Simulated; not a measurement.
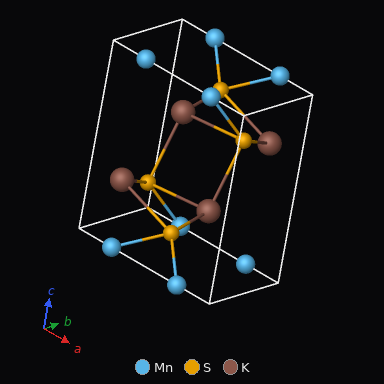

The figure gives a ball-and-stick picture of the atoms, viewed slightly off an axis. The wireframe shows the simulation cell.

```yaml
crystal:
  lattice:
    - [0.00000, 0.00000, 6.23229]
    - [6.99178, 0.00000, 0.00000]
    - [3.49589, 6.37249, -3.11614]
  atoms:
    - { symbol: Mn, position: [0.25000, 0.00000, 0.00000] }
    - { symbol: Mn, position: [0.75000, 0.00000, 0.00000] }
    - { symbol: S, position: [0.89650, 0.29880, 0.79300] }
    - { symbol: S, position: [0.10350, 0.70120, 0.20700] }
    - { symbol: S, position: [0.60350, 0.09180, 0.20700] }
    - { symbol: S, position: [0.39650, 0.90820, 0.79300] }
    - { symbol: K, position: [0.14780, 0.19720, 0.29560] }
    - { symbol: K, position: [0.85220, 0.80280, 0.70440] }
    - { symbol: K, position: [0.35220, 0.49280, 0.70440] }
    - { symbol: K, position: [0.64780, 0.50720, 0.29560] }
```

Electronic-structure method: unnamed code, DFT, PAW plane waves, r2SCAN. Parameters: a basis cut at 500 eV, Brillouin-zone sampling on a 6×6×6 mesh, Fermi-Dirac smearing of 0.1 eV, no spin polarisation (a spin-restricted run, not always the ground state).

**What net charge does each kind of atom have (Bader)?**

K +0.81 e; Mn +0.86 e; S -1.24 e.

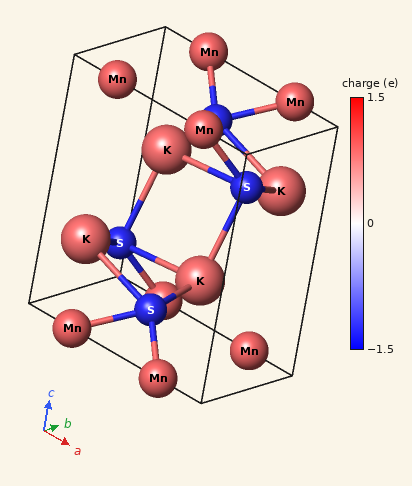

The atoms coloured by those charges.

Where the cell comes from: a structure as deposited in the Crystallography Open Database, scaled to 102.6 % of the listed volume. No relaxation was applied. It was run through an electronic-structure code as a DFT input.

At this level of theory the cell isn't at rest (stretched, at -6 GPa and force components up to 1.4 eV/Å), so its distances can differ from those at equilibrium, the more so the softer the solid.

Time and hardware: the run behind this (10 atoms in its input) took 4.8 min (wall time) on one thread (processor not recorded). The program was a development build.
